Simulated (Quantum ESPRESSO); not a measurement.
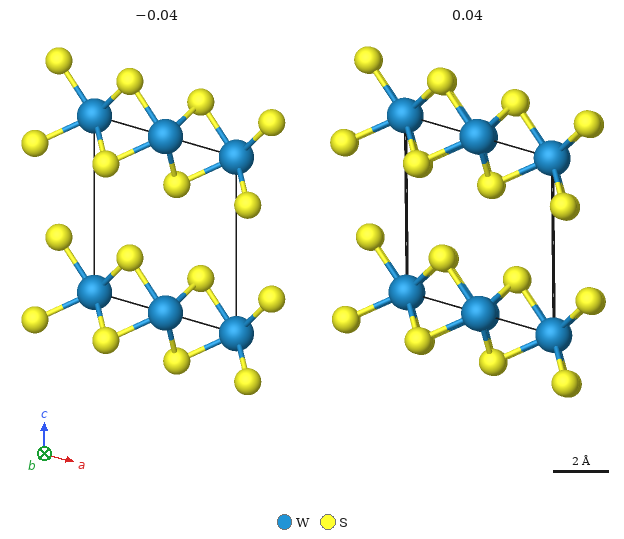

Crystalline WS2 (set up in P1), held at several strains, with the atoms relaxed (per unit of the tabulated number the cell is strained by 0.5 along [2 1 0], −0.5 roughly along b). The picture shows the first and the last member. A ball-and-stick model of the larger cell on standard axes (2 times the calculation's cell), seen along the b axis.

Computed with Quantum ESPRESSO 7.5: PBEsol, GBRV 1.5 PBEsol. Settings: plane-wave cutoff 761.9 eV; k-point mesh 6 × 6 × 6; occupations fermi-dirac; smearing width 0.05 eV; no spin polarisation.

```json
{"strain": "−0.04", "energy (meV/atom)": "8.54"}
{"strain": "−0.02", "energy (meV/atom)": "2.14"}
{"strain": "−0.01", "energy (meV/atom)": "0.53"}
{"strain": "0", "energy (meV/atom)": "0.00"}
{"strain": "0.01", "energy (meV/atom)": "?"}
{"strain": "0.02", "energy (meV/atom)": "2.14"}
{"strain": "0.04", "energy (meV/atom)": "8.54"}
```

Q: Estimate the missing row from the others, and compare with the calculation.

A: A parabola through three neighbouring rows (−0.01, 0, 0.02) gives, with Lagrange weights, (−0.3333)(0.53) + (1.0000)(0.00) + (0.3333)(2.14) = 0.54 meV/atom. The calculation gives 0.53 meV/atom. The estimate is 0.01 meV/atom too high. From the first member to the last: W–W 3.103 → 3.213 Å, W–W 3.213 → 3.103 Å, S–W 2.387 → 2.417 Å.

The whole series:

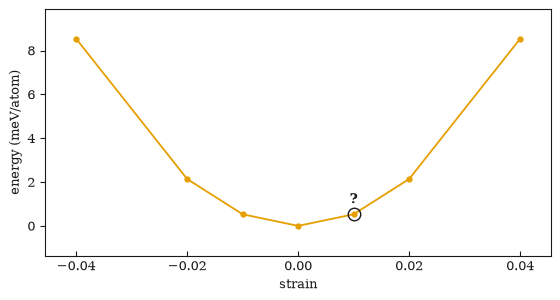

Whether another phase lies lower wasn't checked.

Time and hardware: 7 timed runs behind this (PBEsol relaxation; inputs of 3 atoms) took 70 s to 3.1 min of wall time each (median 2.9 min), on 2 MPI ranks of AMD EPYC 9R45 (Zen 5). Launch command: `OMP_NUM_THREADS=1 mpirun -n 2 pw.x -nk 2 -in pw.in > pw.out`. The hosts were shared, so the times are rough.
